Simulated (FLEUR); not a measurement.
W2C

```xyz
3
Lattice="3.0700 0.0000 0.0000 -1.5350 2.6587 0.0000 0.0000 0.0000 4.6784" Properties=species:S:1:pos:R:3 pbc="T T T"
W     1.5350    0.8862    1.1868
W     0.0000    1.7725    3.4917
C     0.0000    0.0000    0.0000
```

Space group P-3m1; a cell that goes back to a database of computed crystals (as listed there, or changed since), not necessarily the ambient phase.

All numbers below come from Kohn-Sham DFT of a periodic cell, PBE, all-electron in FLEUR.

What can the converged electron density tell about the bonding?

W–C (2.13 Å): ρ at the midpoint is about 0.75 e/Å³.
W–W (2.91 Å): the density is about 0.34 e/Å³ at the midpoint.
W–W (2.96 Å): ρ is about 0.33 e/Å³ halfway.

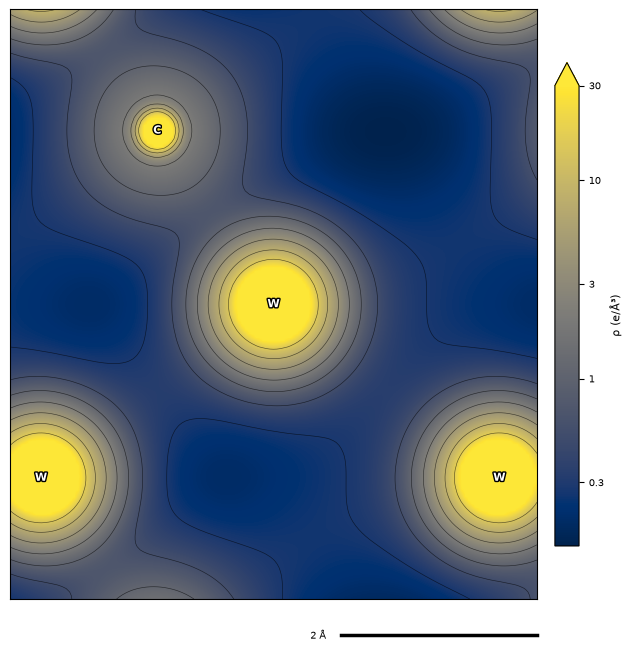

Computed electron density on the (110) plane of the conventional cell. 

Timing: the PBE single point behind this (3 atoms in its input) needed 3.4 min of wall time on one thread of Intel Xeon 6975P-C (Granite Rapids). Launch command: `inpgen -f crystal.txt -profile fastHighL; fleur_MPI`. The host was shared with other jobs, which can slow a run.
